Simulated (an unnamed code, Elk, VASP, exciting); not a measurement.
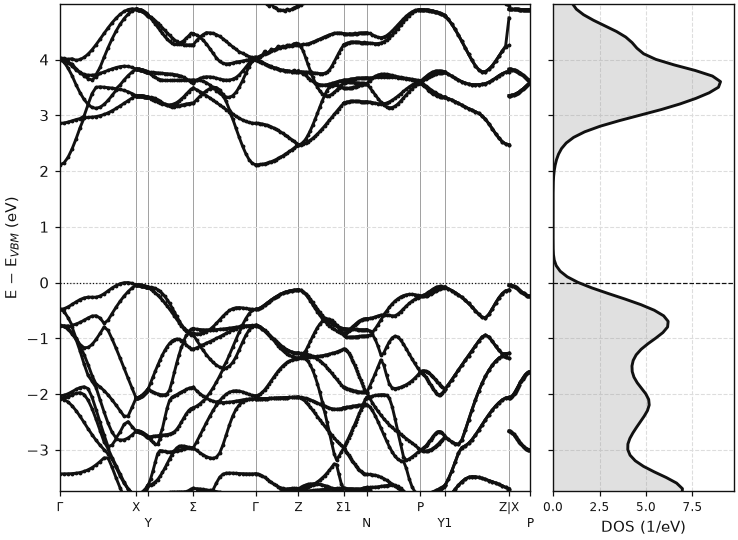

Band structure and density of states. Energies are counted from the top of the valence band. The DOS curve is built from the levels of the k mesh with Gaussians 0.55 eV wide, which also blur the band edges; ripples of that width can come from the mesh.

Which system does the plot belong to?
A. anatase TiO$_{2}$, space group I4_1/amd (No. 141), 6 atoms in the primitive cell (a = 3.784 Å, c = 9.515 Å (tetragonal axes)); PBE
B. fcc Ti, space group Fm-3m (No. 225), 1 atom in the primitive cell, volume scaled by a factor 1.05 (cubic a = 4.127 Å); PBEsol
C. Nb$_{2}$O$_{5}$, space group C2, 7 atoms in the primitive cell (a = 4.06 Å, b = 4.06 Å, c = 5.85 Å, α = 111.41°, β = 111.41°, γ = 80.70°); PBEsol
D. CsCl-type LiBe, space group Pm-3m (No. 221), 2 atoms in the cell (cubic a = 2.811 Å); RPBE

Answer. A. The bands leave a gap. The gap along this path is 2.11 eV and indirect, from the valence-band top between Γ and X to the conduction-band bottom at Γ; the smallest direct gap is 2.46 eV, between Γ and Z. At X the top valence band lies only 0.05 eV lower. The top valence band spans 0.9 eV and the lowest conduction band 1.5 eV. The direct gaps are 4.04 eV at Σ, 3.83 eV at P and 3.40 eV at X. A body-centred tetragonal lattice: the path Γ–X–Y–Σ–Γ–Z–Σ1–N–P–Y1–Z|X–P runs through the special points of its Brillouin zone.

Method: PBE, VASP PAW PBE potentials, release 64 (Ti_sv_GW, O_GW), no spin polarisation, no spin-orbit coupling, 8×8×10 k mesh, 450 eV cutoff, Gaussian smearing of 0.02 eV (VASP 6.6.1).

LDA, GGA and most meta-GGA functionals understate gaps. In reduced coordinates of the cell that was run, X is (−0.5, 0.5, 0), Y is (−0.5, 0.5, −0.079), Σ is (−0.29, 0.29, −0.29), Z is (0.5, 0.5, −0.5), Σ1 is (0.29, 0.71, −0.71), N is (0, 0.5, −0.5), P is (−0.25, 0.75, −0.25) and Y1 is (0.079, 0.921, −0.5).

Time and hardware:

- VASP: 32 min of wall time on 1 core of an Intel Xeon Platinum 8488C (Sapphire Rapids), started by `mpirun -np 1 vasp_std > vasp.out`.

The time is that of one run on a shared host, so it is rough. VASP's time is the sum of 2 launches, one after the other.
